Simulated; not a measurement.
Take the following structure.

```yaml
crystal:
  lattice:
    - [2.88466, 0.00000, 0.00000]
    - [-1.44233, 2.49819, 0.00000]
    - [0.00000, 0.00000, 15.74440]
  atoms:
    - { symbol: W, position: [0.33333, 0.66667, 0.45869] }
    - { symbol: W, position: [0.66667, 0.33333, 0.13824] }
    - { symbol: W, position: [0.66667, 0.33333, 0.96345] }
    - { symbol: W, position: [0.33333, 0.66667, 0.64301] }
    - { symbol: N, position: [0.33333, 0.66667, 0.20880] }
    - { symbol: N, position: [0.66667, 0.33333, 0.38813] }
    - { symbol: N, position: [0.66667, 0.33333, 0.71357] }
    - { symbol: N, position: [0.33333, 0.66667, 0.89289] }
    - { symbol: N, position: [0.33333, 0.66667, 0.04608] }
    - { symbol: N, position: [0.66667, 0.33333, 0.55085] }
```

### What would you see if this were drawn?

The formula is W2N3. The symmetry is that of P3m1 (No. 156), on a primitive hexagonal lattice. The cell holds 10 atoms (4 W, 6 N), Z = 2. The W atoms are each bonded to seven W and six N (2.75 to 2.90 Å to W, 2.00 to 2.21 Å to N). Taking every contact within bonding distance, one finds N 3 to 6 (mean 4.0). The contacts within bonding distance build W2N3 layers parallel to (001).

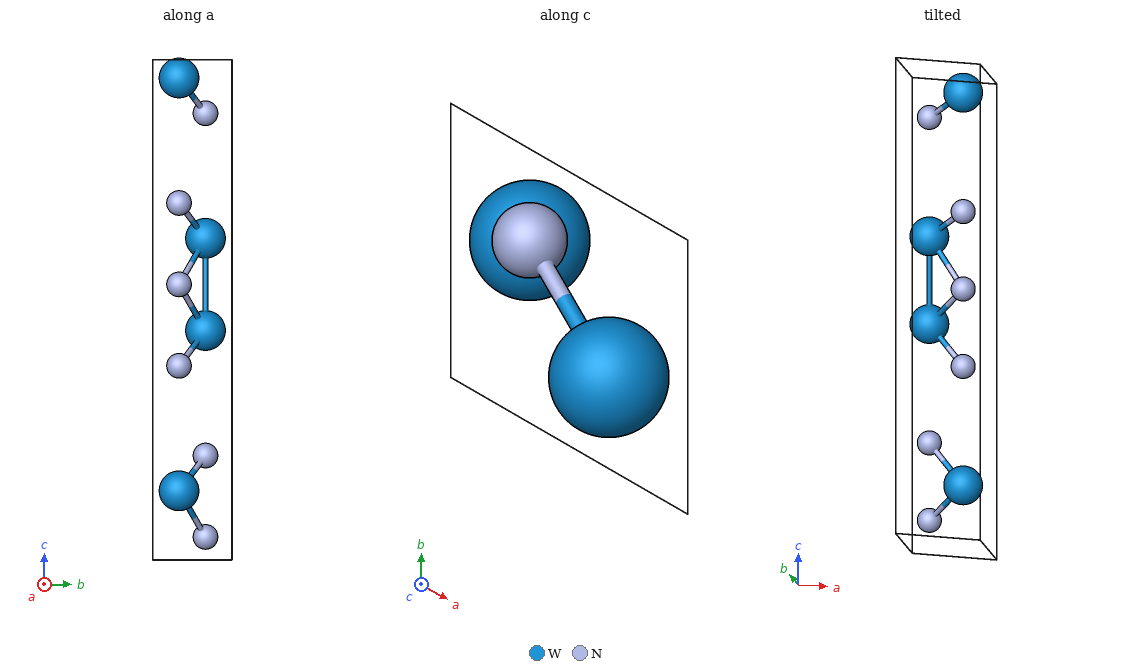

The figure gives a ball-and-stick picture of the atoms, viewed along the a axis, along the c axis and slightly off an axis. Thin lines show the conventional unit cell, with boundary atoms drawn in all their periodic places.

The model was built from a structure listed in the Materials Project. The crystal was then opened or pressed together across a cut. A calculation with the program used it as input.

At this level of theory the run's own cell isn't at rest (compressed, at 5 GPa and forces up to 2.5 eV/Å), so its distances can differ from those at equilibrium, the more so the softer the solid.

Run time: a run of the PBEsol single point behind this (10 atoms in its input) needed 16 s (wall time) on 2 threads of Intel Xeon at 2.8 GHz (Skylake/Cascade Lake), with a peak memory of 0.63 GiB. Launch command: `dft run input.yaml --threads 2 --pin off --max-ram 5120MiB --backend cpu --events-out ev --progress --plain --runs-dir out`. The host was shared, and the program was a development build.
